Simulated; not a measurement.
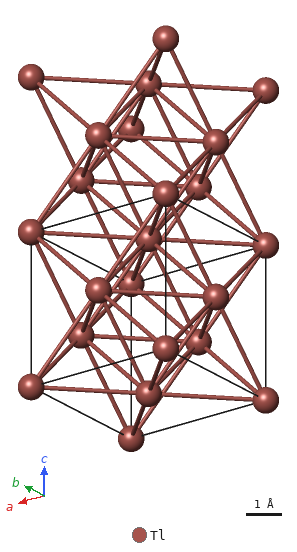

This is a symmetric starting cell of Tl. Style: ball-and-stick. Shown: the conventional cell (4 times the calculation's cell), repeated 1 × 1 × 2 with one cell outlined, from a free direction. Lengths and directions refer to the drawn axes.

Level of theory: DFT PBE, scalar-relativistic, plane waves, PAW. (plane-wave cutoff 420 eV; k-point mesh 14 × 14 × 14; occupations gaussian; smearing width 0.1 eV; no spin polarisation)

The variant: All lengths are scaled by −3.9 % (volume −11.3 %), the atoms keeping their fractional coordinates. No relaxation follows. The starting cell wasn't computed here and needn't be at equilibrium, so the pressure needn't be due to the change alone.

Q: What is the effect?

A: The pressure is 6.5 GPa (not all of it need come from the change, since the unchanged cell can be under pressure at this level too). All forces vanish by symmetry. Some distances before and after: Tl–Tl 3.488 → 3.351 Å. The space group stays Fm-3m (No. 225).

The changed structure in the same view:

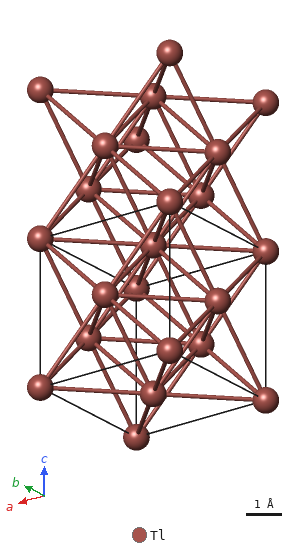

The PBE single point behind this took 6.8 s of wall time on one thread (processor not recorded). The command was `dft run input.yaml --threads 1 --pin off --max-ram 1331MiB --backend cpu --events-out ev --progress --plain --runs-dir out`. The program was a development build.
